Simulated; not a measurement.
System: rocksalt NaCl, space group Fm-3m, 2 atoms in the primitive cell, relaxed with r2SCAN; cubic a = 5.605 Å. Starting point: PBE, built-in PAW set, no spin polarisation, no spin-orbit coupling, 4×4×4 k mesh, 420 eV cutoff, fixed occupations. Many-body step: G0W0 with empty bands 71, screening cutoff 80 eV and frequency treatment contour deformation.

In PBE the smallest gap over these k points is 5.18 eV, with direct gaps of 5.18 eV at Γ, 7.56 eV at L and 8.18 eV at X.

Question: What does G0W0 give?

Answer: Over the k points that were corrected, the smallest gap goes from 5.18 eV in PBE (direct at Γ) to 7.77 eV in G0W0 (direct at Γ), a change of +2.59 eV (+50 %). Counted from the valence top, the lowest empty level moves by +2.59 eV at Γ, +2.61 eV at L and +2.91 eV at X; over the 7 points that were corrected the shifts run from +2.59 to +2.91 eV: a spread of 0.32 eV on a mean of 2.74 eV, so one scissor shift describes this level only roughly. The top filled level also moves against the valence top, by −0.13 eV at X. The quasiparticle weight (renormalisation factor) lies between 0.80 and 0.86 for the top filled and first empty levels.

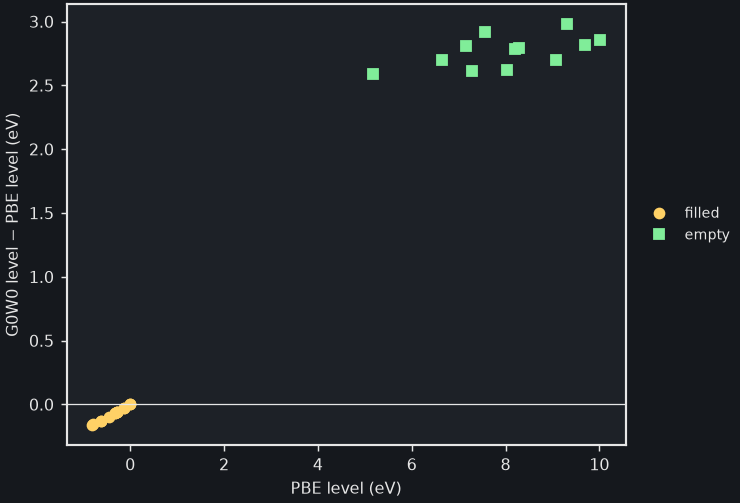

Change of each level from PBE to G0W0 against its PBE energy, both sets counted from their own valence top.

| k point | PBE direct gap (eV) | G0W0 direct gap (eV) |
| --- | --- | --- |
| Γ | 5.18 | 7.77 |
| L | 7.56 | 10.23 |
| X | 8.18 | 11.22 |

The k mesh is coarse (spacing up to 0.49 Å⁻¹), so the values aren't converged. Bands, cutoffs and mesh are finite, so these values aren't at the basis limit.

Time and hardware: the run behind this (2 atoms in its input) took 2.4 s of wall time on 4 threads of AMD EPYC 7B13 (Zen 3), with a peak memory of 0.36 GiB. Command: `dft run input.yaml --threads 4 --pin off --max-ram 5529MiB --backend cpu --events-out ev --progress --plain --runs-dir out`. The host was shared, so the time is rough. The program was a development build.
